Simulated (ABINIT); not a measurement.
Run report: ScAl₃, band-structure run (part 1 of 3)

System: ScAl₃ (Pm-3m, 4 atoms in the cell).
Method: Kohn-Sham DFT of a periodic cell, PBE, JTH PAW PBE v2.0, no spin polarisation (ABINIT 10.8.3).

The structure derives from a Materials Project entry.

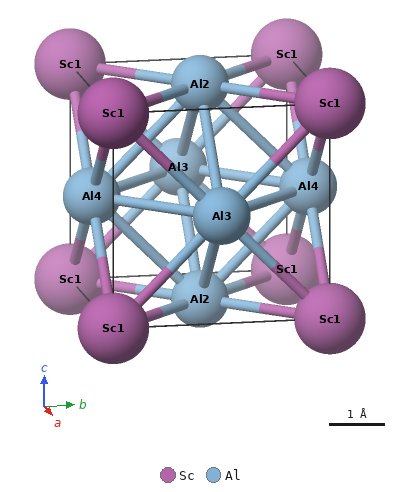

The structure (ball-and-stick view of the cell of the calculation, seen slightly off an axis; atoms are numbered from 1 in the order of the input). Near neighbours in the crystal (not all of them lie inside the picture): Sc has 12 Al at 2.89 Å; Al has 8 Al at 2.89 Å and 4 Sc at 2.89 Å.

Input:
```
# Datasets: ground state, then fixed potential
ndtset 2

# Pseudopotentials
pp_dirpath "./"
pseudos "Sc.GGA_PBE-JTH.xml, Al.GGA_PBE-JTH.xml"

# Structure
acell 3*1.0 Angstrom
rprim
     4.0878065700     0.0000000000     0.0000000000
     0.0000000000     4.0878065700     0.0000000000
     0.0000000000     0.0000000000     4.0878065700
ntypat 2
znucl 21 13
natom 4
typat 1 2 2 2
xred
     0.0000000000     0.0000000000     0.0000000000
     0.5000000000     0.5000000000     0.0000000000
     0.0000000000     0.5000000000     0.5000000000
     0.5000000000     0.0000000000     0.5000000000

# Plane-wave basis
ecut 408.170794 eV
pawecutdg 30.0

# Exchange and correlation
ixc 11

# Bands and occupations
occopt 3
tsmear 0.00183747

# SCF cycle
nstep 100

# Output
iomode 3
prtwf 0
prteig 0
prtebands 0
enunit 1
prtden1 1

# Dataset 1
kptopt1 1
ngkpt1 7 7 7
nshiftk1 1
shiftk1 0.0 0.0 0.0
nband1 14
tolvrs1 1.0e-9

# Dataset 2: bands along G-X-M-G-R-X
iscf2 -2
getden2 1
nband2 20
nbdbuf2 4
tolwfr2 1.0e-11
kptopt2 -5
ndivsm2 5
prteig2 1
prtvol2 -3
kptbounds2
     0.0000000000     0.0000000000     0.0000000000
     0.0000000000     0.5000000000     0.0000000000
     0.5000000000     0.5000000000     0.0000000000
     0.0000000000     0.0000000000     0.0000000000
     0.5000000000     0.5000000000     0.5000000000
     0.0000000000     0.5000000000     0.0000000000
```

Run as:
```bash
abinit run.abi > log 2>&1
```

The program's output:
```
.Version 10.8.3 of ABINIT
 DATASET    1 : space group Pm -3 m (#221); Bravais cP (primitive cubic)
================================================================================
 Values of the parameters that define the memory need for DATASET  1.
     intxc =       0    ionmov =       0      iscf =      17    lmnmax =      18
     lnmax =       6     mgfft =      30  mpssoang =       3    mqgrid =    3001
     natom =       4  nloc_mem =       2    nspden =       1   nspinor =       1
    nsppol =       1      nsym =      48    n1xccc =       1    ntypat =       2
    occopt =       3   xclevel =       2
       mpw =        1293          nfft =       27000          nkpt =          20
 PAW method is used; the additional fine FFT grid is defined by:
   mgfftf=        40    nfftf =     64000
================================================================================
================================================================================

 DATASET    2 : space group Pm -3 m (#221); Bravais cP (primitive cubic)
================================================================================
 Values of the parameters that define the memory need for DATASET  2.
     intxc =       0    ionmov =       0      iscf =      -2    lmnmax =      18
     lnmax =       6     mgfft =      30  mpssoang =       3    mqgrid =    3001
     natom =       4  nloc_mem =       2    nspden =       1   nspinor =       1
    nsppol =       1      nsym =      48    n1xccc =       1    ntypat =       2
    occopt =       3   xclevel =       2
       mpw =        1303          nfft =       27000          nkpt =          34
 PAW method is used; the additional fine FFT grid is defined by:
   mgfftf=        40    nfftf =     64000
================================================================================
================================================================================

--------------------------------------------------------------------------------
------------- Echo of variables that govern the present computation ------------
--------------------------------------------------------------------------------
 -outvars: echo values of preprocessed input variables --------
            acell      1.8897261259E+00  1.8897261259E+00  1.8897261259E+00 Bohr
              amu      4.49559100E+01  2.69815390E+01
             ecut      1.50000000E+01 Hartree
           enunit           1
           getden1          0
           getden2          1
             iscf1         17
             iscf2         -2
              ixc          11
           jdtset        1    2
           kptopt1          1
           kptopt2         -5
         kptrlatt        7    0    0      0    7    0      0    0    7
          kptrlen1     5.40738441E+01
          kptrlen2     3.00000000E+01
            natom           4
            nband1         14
            nband2         20
           nbdbuf1          0
           nbdbuf2          4
           ndtset           2
           ndivsm1          0
           ndivsm2          5
            ngfft          30      30      30
          ngfftdg          40      40      40
             nkpt1         20
             nkpt2         34
            nstep         100
             nsym          48
           ntypat           2
           occopt           3
        pawecutdg      3.00000000E+01 Hartree
         pawxcdev           0
        prtebands           0
           prteig1          0
           prteig2          1
           prtvol1          0
           prtvol2         -3
            prtwf           0
            rprim      4.0878065700E+00  0.0000000000E+00  0.0000000000E+00
                       0.0000000000E+00  4.0878065700E+00  0.0000000000E+00
                       0.0000000000E+00  0.0000000000E+00  4.0878065700E+00
           shiftk1     0.00000000E+00  0.00000000E+00  0.00000000E+00
           shiftk2     5.00000000E-01  5.00000000E-01  5.00000000E-01
          spgroup         221
           tolvrs1     1.00000000E-09
           tolvrs2     0.00000000E+00
           tolwfr1     0.00000000E+00
           tolwfr2     1.00000000E-11
           tsmear      1.83747000E-03 Hartree
            typat      1  2  2  2
           useylm           1
           xangst      0.0000000000E+00  0.0000000000E+00  0.0000000000E+00
                       2.0439032850E+00  2.0439032850E+00  0.0000000000E+00
                       0.0000000000E+00  2.0439032850E+00  2.0439032850E+00
                       2.0439032850E+00  0.0000000000E+00  2.0439032850E+00
            xcart      0.0000000000E+00  0.0000000000E+00  0.0000000000E+00
                       3.8624174365E+00  3.8624174365E+00  0.0000000000E+00
                       0.0000000000E+00  3.8624174365E+00  3.8624174365E+00
                       3.8624174365E+00  0.0000000000E+00  3.8624174365E+00
             xred      0.0000000000E+00  0.0000000000E+00  0.0000000000E+00
                       5.0000000000E-01  5.0000000000E-01  0.0000000000E+00
                       0.0000000000E+00  5.0000000000E-01  5.0000000000E-01
                       5.0000000000E-01  0.0000000000E+00  5.0000000000E-01
            znucl       21.00000   13.00000

================================================================================

 chkinp: Checking input parameters for consistency, jdtset=   1.

 chkinp: Checking input parameters for consistency, jdtset=   2.

================================================================================
== DATASET  1 ==================================================================

--- !DatasetInfo
iteration_state: {dtset: 1, }
dimensions: {natom: 4, nkpt: 20, mband: 14, nsppol: 1, nspinor: 1, nspden: 1, mpw: 1293, }
cutoff_energies: {ecut:  15.0, pawecutdg:  30.0, }
electrons: {nelect:   2.00000000E+01, charge:   0.00000000E+00, occopt:   3.00000000E+00, tsmear:   1.83747000E-03, }
meta: {optdriver: 0, ionmov: 0, optcell: 0, iscf: 17, paral_kgb: 0, }
...

 Exchange-correlation functional for the present dataset will be:
  GGA: Perdew-Burke-Ernzerhof functional - ixc=11
  J.P.Perdew, K.Burke, M.Ernzerhof, PRL 77, 3865 (1996)

 Real(R)+Recip(G) space primitive vectors, cartesian coordinates (Bohr,Bohr^-1):
 R(1)=  7.7248349  0.0000000  0.0000000  G(1)=  0.1294526  0.0000000  0.0000000
 R(2)=  0.0000000  7.7248349  0.0000000  G(2)=  0.0000000  0.1294526  0.0000000
 R(3)=  0.0000000  0.0000000  7.7248349  G(3)=  0.0000000  0.0000000  0.1294526
 Unit cell volume ucvol=  4.6096464E+02 bohr^3
 Angles (23,13,12)=  9.00000000E+01  9.00000000E+01  9.00000000E+01 degrees

 Coarse grid specifications (used for wave-functions):

 getcut: wavevector=  0.0000  0.0000  0.0000  ngfft=  30  30  30
         ecut(hartree)=     15.000   => boxcut(ratio)=   2.22752

 getcut : COMMENT -
  Note that boxcut > 2.2 ; recall that boxcut=Gcut(box)/Gcut(sphere) = 2
  is sufficient for exact treatment of convolution.
  Such a large boxcut is a waste : you could raise ecut
  e.g. ecut=   18.606893 Hartrees makes boxcut=2

 Fine grid specifications (used for densities):

 getcut: wavevector=  0.0000  0.0000  0.0000  ngfft=  40  40  40
         ecut(hartree)=     30.000   => boxcut(ratio)=   2.10012

--- Pseudopotential description ------------------------------------------------
- pspini: atom type   1  psp file is ./Sc.GGA_PBE-JTH.xml
 Pseudopotential format is: paw10
 basis_size (lnmax)=  6 (lmn_size= 18), orbitals=   0   0   1   1   2   2
 Spheres core radius: rc_sph= 2.41050872
 Shapefunction is BESSEL type: shapef(r,l)=aa(1,l)*jl(q(1,l)*r)+aa(2,l)*jl(q(2,l)*r)
 Radius for shape functions =  2.10063212
 Compensation charge density is not taken into account in XC energy/potential

- pspini: atom type   2  psp file is ./Al.GGA_PBE-JTH.xml
 Pseudopotential format is: paw10
 basis_size (lnmax)=  4 (lmn_size=  8), orbitals=   0   0   1   1
 Spheres core radius: rc_sph= 1.90363307
 Shapefunction is SIN type: shapef(r)=[sin(pi*r/rshp)/(pi*r/rshp)]**2
 Radius for shape functions =  1.60786206
 Compensation charge density is not taken into account in XC energy/potential

   9.45826179E+01                                ecore*ucvol(ha*bohr**3)
--------------------------------------------------------------------------------

================================================================================

--- !BeginCycle
iteration_state: {dtset: 1, }
solver: {iscf: 17, nstep: 100, nline: 4, wfoptalg: 10, }
tolerances: {tolvrs: 1.00E-09, }
...

     iter   Etot(hartree)      deltaE(h)  residm     nres2
 ETOT  1  -53.245578386421    -5.325E+01 2.874E-01 1.230E+00
 ETOT  2  -53.407428111194    -1.618E-01 4.244E-02 2.273E-01
 ETOT  3  -53.406651261830     7.768E-04 9.107E-03 8.228E-02
 ETOT  4  -53.406574465499     7.680E-05 8.815E-03 1.742E-02
 ETOT  5  -53.406482870956     9.159E-05 9.249E-03 4.618E-04
 ETOT  6  -53.406484156669    -1.286E-06 1.143E-03 1.332E-05
 ETOT  7  -53.406484096393     6.028E-08 7.271E-04 3.525E-06
 ETOT  8  -53.406484100108    -3.715E-09 8.958E-05 2.713E-07
 ETOT  9  -53.406484100147    -3.904E-11 2.778E-04 1.597E-08
 ETOT 10  -53.406484100161    -1.391E-11 4.226E-05 1.770E-10

 At SCF step   10       nres2   =  1.77E-10 < tolvrs=  1.00E-09 =>converged.

 Cartesian components of stress tensor (hartree/bohr^3)
  sigma(1 1)= -3.28846975E-05  sigma(3 2)=  0.00000000E+00
  sigma(2 2)= -3.28846975E-05  sigma(3 1)=  0.00000000E+00
  sigma(3 3)= -3.28846975E-05  sigma(2 1)=  0.00000000E+00

--- !ResultsGS
iteration_state: {dtset: 1, }
comment   : Summary of ground state results
lattice_vectors:
- [  7.7248349,   0.0000000,   0.0000000, ]
- [  0.0000000,   7.7248349,   0.0000000, ]
- [  0.0000000,   0.0000000,   7.7248349, ]
lattice_lengths: [   7.72483,    7.72483,    7.72483, ]
lattice_angles: [ 90.000,  90.000,  90.000, ] # degrees, (23, 13, 12)
lattice_volume:   4.6096464E+02
convergence: {deltae: -1.391E-11, res2:  1.770E-10, residm:  4.226E-05, diffor: null, }
etotal    :  -5.34064841E+01
entropy   :   0.00000000E+00
fermie    :   3.24143163E-01
cartesian_stress_tensor: # hartree/bohr^3
- [ -3.28846975E-05,   0.00000000E+00,   0.00000000E+00, ]
- [  0.00000000E+00,  -3.28846975E-05,   0.00000000E+00, ]
- [  0.00000000E+00,   0.00000000E+00,  -3.28846975E-05, ]
pressure_GPa:   9.6750E-01
xred      :
- [  0.0000E+00,   0.0000E+00,   0.0000E+00, Sc]
- [  5.0000E-01,   5.0000E-01,   0.0000E+00, Al]
- [  0.0000E+00,   5.0000E-01,   5.0000E-01, Al]
- [  5.0000E-01,   0.0000E+00,   5.0000E-01, Al]
cartesian_forces: # hartree/bohr
- [ -0.00000000E+00,  -0.00000000E+00,  -0.00000000E+00, ]
- [ -0.00000000E+00,  -0.00000000E+00,  -0.00000000E+00, ]
- [ -0.00000000E+00,  -0.00000000E+00,  -0.00000000E+00, ]
- [ -0.00000000E+00,  -0.00000000E+00,  -0.00000000E+00, ]
force_length_stats: {min:   0.00000000E+00, max:   0.00000000E+00, mean:   0.00000000E+00, }
...

 Integrated electronic density in atomic spheres:
 ------------------------------------------------
 Atom  Sphere_radius  Integrated_density
    1        2.41051          9.32957877
    2        1.90363          0.74179808
    3        1.90363          0.74179808
    4        1.90363          0.74179808

================================================================================

 ----iterations are completed or convergence reached----

 Mean square residual over all n,k,spin=   31.901E-08; max=  42.259E-06
 reduced coordinates (array xred) for    4 atoms
       0.000000000000      0.000000000000      0.000000000000
       0.500000000000      0.500000000000      0.000000000000
       0.000000000000      0.500000000000      0.500000000000
       0.500000000000      0.000000000000      0.500000000000
 rms dE/dt=  0.0000E+00; max dE/dt=  0.0000E+00; dE/dt below (all hartree)
    1       0.000000000000      0.000000000000      0.000000000000
    2       0.000000000000      0.000000000000      0.000000000000
    3       0.000000000000      0.000000000000      0.000000000000
    4       0.000000000000      0.000000000000      0.000000000000

 cartesian coordinates (angstrom) at end:
    1      0.00000000000000     0.00000000000000     0.00000000000000
    2      2.04390328500000     2.04390328500000     0.00000000000000
    3      0.00000000000000     2.04390328500000     2.04390328500000
    4      2.04390328500000     0.00000000000000     2.04390328500000

 cartesian forces (hartree/bohr) at end:
    1     -0.00000000000000    -0.00000000000000    -0.00000000000000
    2     -0.00000000000000    -0.00000000000000    -0.00000000000000
    3     -0.00000000000000    -0.00000000000000    -0.00000000000000
    4     -0.00000000000000    -0.00000000000000    -0.00000000000000
 frms,max,avg= 0.0000000E+00 0.0000000E+00   0.000E+00  0.000E+00  0.000E+00 h/b

 cartesian forces (eV/Angstrom) at end:
    1     -0.00000000000000    -0.00000000000000    -0.00000000000000
    2     -0.00000000000000    -0.00000000000000    -0.00000000000000
    3     -0.00000000000000    -0.00000000000000    -0.00000000000000
    4     -0.00000000000000    -0.00000000000000    -0.00000000000000
 frms,max,avg= 0.0000000E+00 0.0000000E+00   0.000E+00  0.000E+00  0.000E+00 e/A
 length scales=  1.889726125908  1.889726125908  1.889726125908 bohr
              =  1.000000000000  1.000000000000  1.000000000000 angstroms
 Fermi (or HOMO) energy (eV) =   8.82038   Average Vxc (eV)= -10.07626
 Eigenvalues (   eV  ) for nkpt=  20  k points:
 kpt#   1, nband= 14, wtk=  0.00292, kpt=  0.0000  0.0000  0.0000 (reduced coord)
 -40.09002  -18.78828  -18.78828  -18.78828   -1.11864    6.28889    6.28889    7.09206
   7.09206    7.09206   10.18770   10.21415   10.21415   10.21415
 prteigrs : prtvol=0 or 1, do not print more k-points.

--- !EnergyTerms
iteration_state     : {dtset: 1, }
comment             : Components of total free energy in Hartree
kinetic             :  9.12205425524697E+00
hartree             :  1.50451432250422E+01
xc                  : -6.45324978632210E+00
Ewald energy        : -3.66813959282227E+01
psp_core            :  2.05184106061681E-01
local_psp           : -4.48084483694405E+01
PAW spherical_terms :  1.01646922934623E+01
internal            : -5.34060202041721E+01
'-kT*entropy'       : -4.68263298849126E-04
total_energy        : -5.34064884674709E+01
total_energy_eV     : -1.45326458572988E+03
...

--- !EnergyTermsDC
iteration_state     : {dtset: 1, }
comment             : '"Double-counting" decomposition of free energy'
band_energy         : -4.85218039249288E+00
Ewald energy        : -3.66813959282227E+01
psp_core            :  2.05184106061681E-01
xc_dc               : -1.41638398050739E+01
PAW spherical_terms :  2.08621618286592E+00
internal            : -5.34060158368620E+01
'-kT*entropy'       : -4.68263298849126E-04
total_energy_dc     : -5.34064841001608E+01
total_energy_dc_eV  : -1.45326446688932E+03
...

--- !EnergyTermsWithPAWCore
iteration_state     : {dtset: 1, }
comment             : 'Components of total free energy, including PAW core contributions'
Total energy        : -1.49275694647658E+03
Total energy DC     : -1.49275694210927E+03
Total energy (eV)   : -4.06199858419454E+04
Total energy DC (eV): -4.06199857231048E+04
...

 Cartesian components of stress tensor (hartree/bohr^3)
  sigma(1 1)= -3.28846975E-05  sigma(3 2)=  0.00000000E+00
  sigma(2 2)= -3.28846975E-05  sigma(3 1)=  0.00000000E+00
  sigma(3 3)= -3.28846975E-05  sigma(2 1)=  0.00000000E+00
```

Cost: the PBE band structure behind this (4 atoms in its input) took 33 s on one thread of Arm Neoverse V1. The host was shared, so the time is rough.
